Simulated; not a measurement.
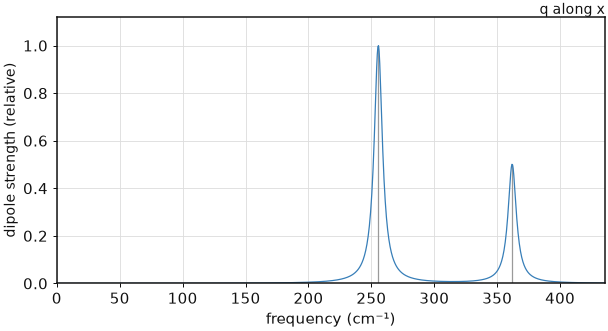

The figure shows the polar optical modes, transverse and longitudinal, approaching the zone centre along x for Li₂Se, space group Fm-3m (No. 225). Lines are broadened by Lorentzians of 8 cm⁻¹ full width; the spectrum is scaled to its strongest line.

Structure:
```
Li Se
1.0
     0.00000    3.03473    3.03473
     3.03473    0.00000    3.03473
     3.03473    3.03473    0.00000
Li Se
2 1
Direct
  0.25000 0.25000 0.25000
  0.75000 0.75000 0.75000
  0.00000 0.00000 0.00000
```

Method: optical phonons of an insulator on the approach to the zone centre along x, y and z with the field of polar modes, imaginary frequencies are negative; plane waves with PAW datasets. Level: PBE, no spin polarisation.

wave cutoff 420 eV; k mesh 8×8×8; occupations fixed; pressure −1 GPa.

> Which of the stronger lines are transverse and which longitudinal?

The transverse (TO, twofold) lines lie at 255.5 and the longitudinal (LO) ones at 361.9 cm⁻¹, the same along x, y and z by the cubic symmetry.

The computed values:

| at | frequency (cm⁻¹) | degeneracy | dipole strength ((D/Å)²/amu) |
| --- | --- | --- | --- |
| x | 255.5 | 2 | 14.9 |
| x | 324.7 | 3 | 0 |
| x | 361.9 | 1 | 7.44 |

The PBE phonon run behind this needed 1.8 min of wall time on one thread (processor not recorded). Launch command: `dft run input.yaml --threads 1 --pin off --max-ram 1228MiB --backend cpu --events-out ev --progress --plain --runs-dir out`. The program was a development build.
